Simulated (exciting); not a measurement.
**Energy of MoSi$_{2}$ along an even scaling of the cell**

System: MoSi$_{2}$ (I4/mmm, 3 atoms in the cell).
Method: Kohn-Sham DFT of a periodic cell, PBE, all-electron LAPW+lo, shipped species files, no spin polarisation (exciting sodium).

The 7 runs differ only in the geometry, by an even scaling of the cell at fixed fractional positions. The structure derives from an entry of the Crystallography Open Database.

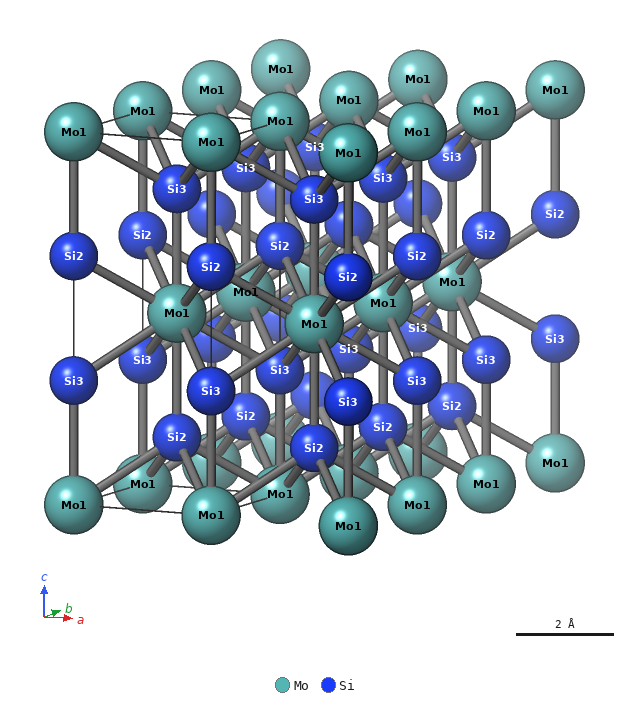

Figure 1. The structure of run 4 (ball-and-stick view of the cell 2 times as large as that of the calculation, set on its symmetry axes, repeated 2 × 3 × 1, seen slightly off an axis; atoms are numbered from 1 in the order of the input).

**Input of run 4**
```
<input>
  <title>Si2Mo</title>
  <structure speciespath="./" tshift="false">
    <crystal scale="1">
      <basevect>-3.023561799401 3.023561799401 7.427568532842</basevect>
      <basevect>3.023561799401 -3.023561799401 7.427568532842</basevect>
      <basevect>3.023561799401 3.023561799401 -7.427568532842</basevect>
    </crystal>
    <species speciesfile="Mo.xml" rmt="2.29">
      <atom coord="0.000000000000 0.000000000000 0.000000000000"/>
    </species>
    <species speciesfile="Si.xml" rmt="2">
      <atom coord="0.667000000000 0.667000000000 0.000000000000"/>
      <atom coord="0.333000000000 0.333000000000 0.000000000000"/>
    </species>
  </structure>
  <groundstate do="fromscratch" ngridk="12 12 12" rgkmax="7" gmaxvr="14" lmaxapw="10" lmaxmat="10" lmaxvr="8" xctype="GGA_PBE" stype="Fermi Dirac" swidth="0.00183747" nempty="16" ValenceRelativity="iora*" epsengy="1e-06" epspot="1e-06" maxscl="80" tforce="true" outputlevel="normal"/>
</input>
```

Command:
```bash
OMP_NUM_THREADS=1 exciting_smp
```

Lattice vectors (Å) and fractional positions of run 4:
```
  -1.600000    1.600000    3.930500
   1.600000   -1.600000    3.930500
   1.600000    1.600000   -3.930500
Mo  0.000000  0.000000  0.000000
Si  0.667000  0.667000  0.000000
Si  0.333000  0.333000  0.000000
```

Run 5 has the same physical settings and fractional positions; its lattice vectors (Å) are:
```
  -1.610596    1.610596    3.956531
   1.610596   -1.610596    3.956531
   1.610596    1.610596   -3.956531
```

**Results, with one run withheld**

| run | volume per atom (Å³) | free energy per atom, from the lowest run given (meV) |
| --- | --- | --- |
| 1 | 12.611 | 48.56 |
| 2 | 12.879 | 23.60 |
| 3 | 13.148 | 7.72 |
| 4 | 13.416 | 0.00 |
| 5 | 13.684 | ? |
| 6 | 13.953 | 5.73 |
| 7 | 14.221 | 17.67 |

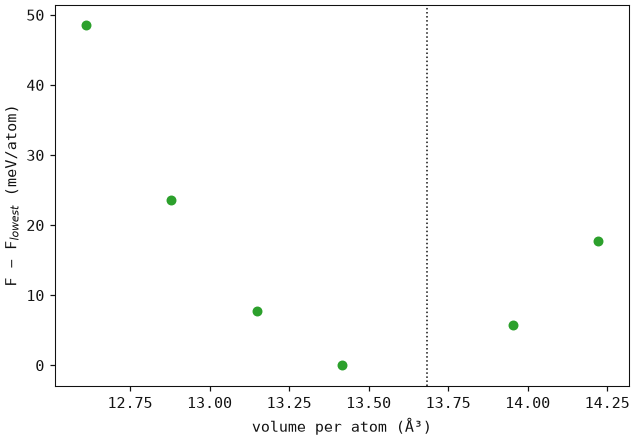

Figure 2. Free energy per atom of the runs given; the dotted line marks run 5.

Fit the runs given and predict run 5.

A cubic polynomial in V^(−2/3) (the Birch–Murnaghan form), fitted to the 6 runs given, misses them by at most 0.01 meV per atom. With x = V^(−2/3) − 0.17768 Å⁻², it reads F = 1.1604 + 2390.5 x + 6.4336e+05 x² + 1.0957e+06 x³ (meV per atom). At run 5 it gives −0.41 meV per atom, and the run itself gives −0.40. The fit has its minimum at 13.565 Å³ per atom, where V d²F/dV² gives 207 GPa. Cell shape and fractional positions are held, so this is the stiffness under even scaling; the relaxed bulk modulus wasn't computed.

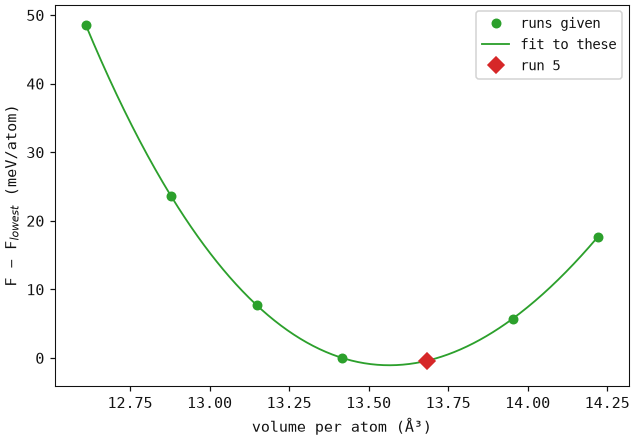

Figure 3. The fit and the withheld run.

**Some lines of the output (run 5)**
```
[...]
 DOS at Fermi energy (states/Ha/cell)       :         7.53634208
 Absolute change in total energy   (target) :  0.144890E-03  ( 0.100000E-05)
 Total energy                               :     -4629.71437574
 Fermi energy                               :         0.43983409
 DOS at Fermi energy (states/Ha/cell)       :         7.53634370
 Absolute change in total energy   (target) :  0.343209E-05  ( 0.100000E-05)
 Total energy                               :     -4629.71437494
 DOS at Fermi energy (states/Ha/cell)       :         7.53634216
 Absolute change in total energy   (target) :  0.803064E-06  ( 0.100000E-05)
 Total energy                               :     -4629.71437546
 DOS at Fermi energy (states/Ha/cell)       :         7.53634269
 Absolute change in total energy   (target) :  0.523015E-06  ( 0.100000E-05)
 Total energy                               :     -4629.71437551
 DOS at Fermi energy (states/Ha/cell)       :         7.53634283
```

Wall-clock times with 3 atoms in the input: PBE equation of state (6 runs), 1.8 to 2.3 min each; PBE single point, 2.1 min. They ran on one thread of Intel Xeon 6975P-C (Granite Rapids). Each time covers all that its run computed. The hosts were shared with other jobs.
